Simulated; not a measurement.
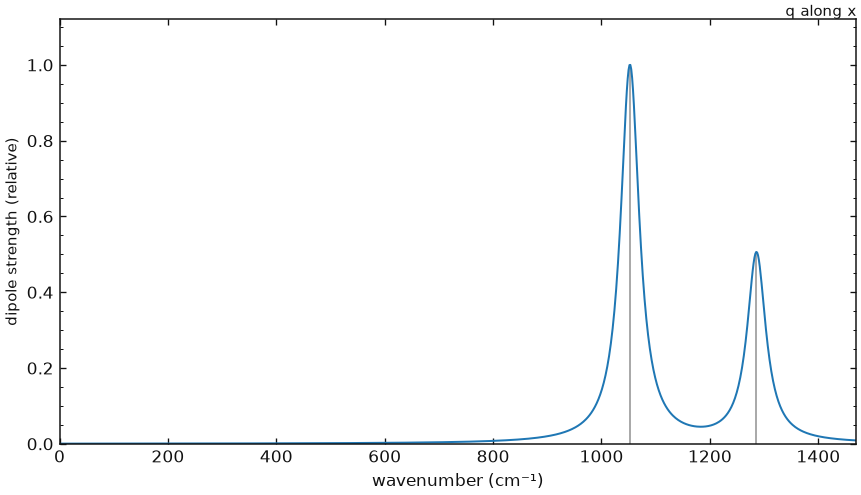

The figure shows the polar optical modes, transverse and longitudinal, approaching the zone centre along x. Lines are broadened by Lorentzians of 42 cm⁻¹ full width; the spectrum is scaled to its strongest line.

Method: optical phonons of an insulator on the approach to the zone centre along x, y and z with the field of polar modes, imaginary frequencies are negative; plane waves with PAW datasets. Level: PBE, no spin polarisation.

**For which of these solids was it computed?**
A. BN, F-43m (No. 216), 5.8 Å³/atom
B. HfO₂, Fm-3m (No. 225), 11.0 Å³/atom
C. SiC, F-43m (No. 216), 10.3 Å³/atom

A, BN: strongest line at 1052.5, highest clear line at 1286.0 cm⁻¹. The others give: HfO₂, strongest line at 216.0, highest clear line at 603.3 cm⁻¹; SiC, strongest line at 792.7, highest clear line at 964.5 cm⁻¹.

Time and hardware: 3 timed runs behind this (PBE phonon) took 13 to 26 s of wall time each, on one thread of Intel Xeon Platinum 8259CL (Skylake/Cascade Lake) or Intel Xeon Platinum 8488C (Sapphire Rapids). The hosts were shared with other jobs. The program was a development build.
